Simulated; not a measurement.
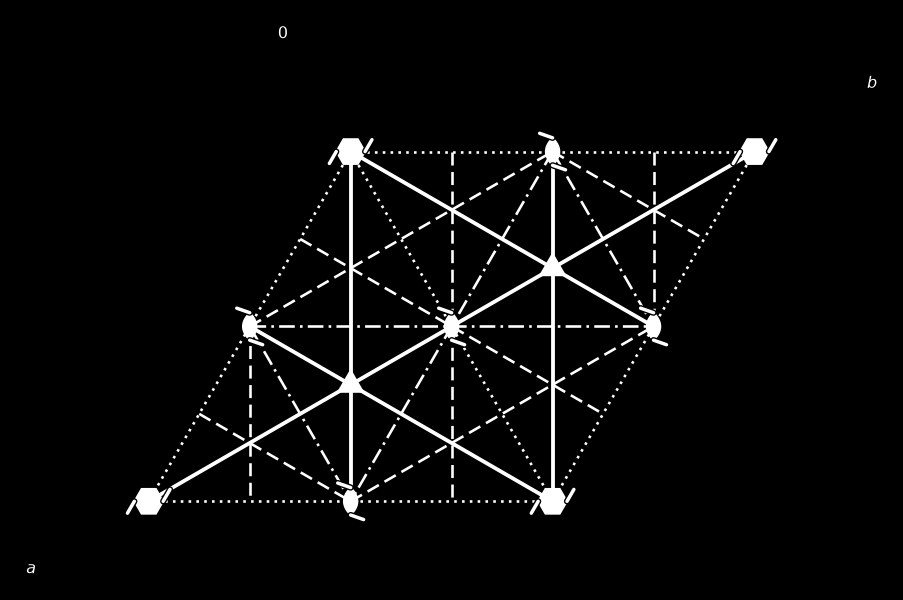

Symmetry elements of a space group, projected down c, computed from the operations of a computed or model structure of composition AlN.

Graphical symbols as in the International Tables (origin upper left, heights as fractions; handed screw axes are marked by their printed symbols).

Identify the space group.

Answer. No. 186, P6_3mc; primitive hexagonal, point group 6mm, 12 general positions a cell.

List the elements shown.

Answer. 6₃ axes along c at (0, 0); 3 axes along c at (1/3, 2/3), (2/3, 1/3); 2₁ axes along c at (0, 1/2), (1/2, 0), (1/2, 1/2); mirror planes holding c and [1 2 0] or [2 1 0] or [−1 1 0]; in-plane glide planes holding c and [1 2 0] or [2 1 0] or [−1 1 0]; c glide planes normal to a*, at x = 0; n glide planes normal to a*, at x = 1/2; c glide planes normal to b*, at y = 0; n glide planes normal to b*, at y = 1/2; c glide planes holding c and [1 1 0]; diagonal glide planes holding c and [1 1 0]. Heights repeat every half period; positions are (a, b) fractions, modulo 1.

Write the general positions (in any order).

Answer. x, y, z; x−y, x, z+1/2; −y, x−y, z; −x, −y, z+1/2; −x+y, −x, z; y, −x+y, z+1/2; y, x, z+1/2; x, x−y, z; x−y, −y, z+1/2; −y, −x, z; −x, −x+y, z+1/2; −x+y, y, z

A run of the PBE cell relaxation behind this (4 atoms in its input) needed 4.9 s on 4 threads of Arm Neoverse V1, with a peak memory of 0.37 GiB. Launch command: `dft run input.yaml --threads 4 --pin off --max-ram 8192MiB --backend cpu --events-out ev --progress --plain --runs-dir out`. The host was shared with other jobs. The program was a development build.
